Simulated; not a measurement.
System: Hf₂S.

Input file:

```
crystal:
  lattice:
    - [3.3742737662, 0.0, 0.0]
    - [-1.6871368831, 2.9222068008, 0.0]
    - [0.0, 0.0, 11.71740703]
  atoms:
    - { symbol: Hf, position: [0.6666666667, 0.3333333333, 0.89981164] }
    - { symbol: Hf, position: [0.3333333333, 0.6666666667, 0.39981164] }
    - { symbol: Hf, position: [0.6666666667, 0.3333333333, 0.60018836] }
    - { symbol: Hf, position: [0.3333333333, 0.6666666667, 0.10018836] }
    - { symbol: S, position: [0.0, 0.0, 0.75] }
    - { symbol: S, position: [0.0, 0.0, 0.25] }
basis:
  ecutwfc: 420
kpoints:
  mp_grid: { grid: [18, 18, 4] }
hamiltonian:
  xc: pbesol
scf:
  occupations: { method: gaussian, width: 0.1 }
output:
  forces: true
  stress: true
  eigenvalues: true
  write_density: true
  write_potential: true
  elf: true
  volumetric_format: npy
```

Run with:

```sh
dft run input.yaml --threads 1 --pin off --max-ram 2560MiB --backend cpu --events-out ev --progress --plain --runs-dir out
```

Below, planes, directions and counts refer to the conventional cell (a = 3.37 Å, b = 3.37 Å, c = 11.72 Å, α = 90.00°, β = 90.00°, γ = 120.00°).

Space group P6₃/mmc; a cell that goes back to a database of computed crystals (as listed there, or changed since), not necessarily the ambient phase; computed pressure about −3 GPa in this cell.

Method: DFT PBEsol, scalar-relativistic, plane waves, PAW.

> What can the converged valence pseudo-density and electron localisation function tell about the bonding?

Hf–S (2.62 Å): ρ at the midpoint is about 0.36 e/Å³; the ELF peaks at about 0.85 in the valence shell of S, 0.8 Å from its nucleus, and is about 0.30 at the midpoint (no localised pair shows between them).
Hf–Hf (3.05 Å): the density is about 0.21 e/Å³ at the midpoint; the ELF is about 0.25 at the midpoint; no localised pair shows between them.
The ELF has a maximum of about 0.85 in the space between the atoms, 2.0 Å from four Hf atoms, on no atom or two-centre bond.

> Metal or insulator at this level of theory?

It is gapless in this calculation (a metal or semimetal).

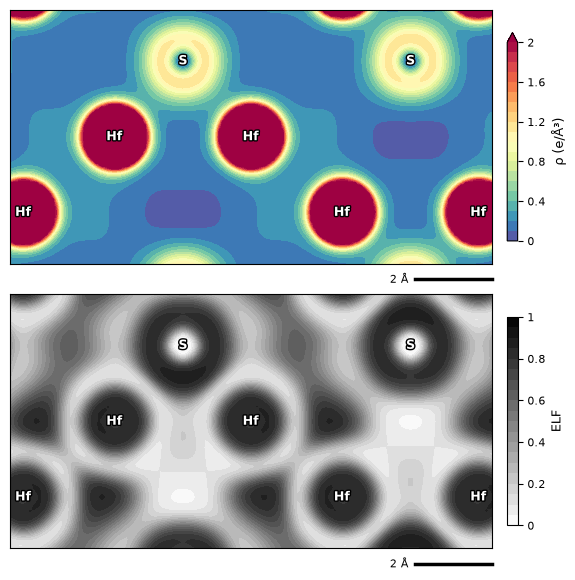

Computed valence pseudo-density and electron localisation function on the (110) plane of the conventional cell, in this order. 

Core electrons are frozen (PAW), and the valence fields are smoothed inside the atomic spheres.

The PBEsol single point behind this (6 atoms in its input) took 16 s (wall time) on one thread of AMD EPYC 9R45 (Zen 5), with a peak memory of 0.86 GiB. The host was shared, and the program was a development build.
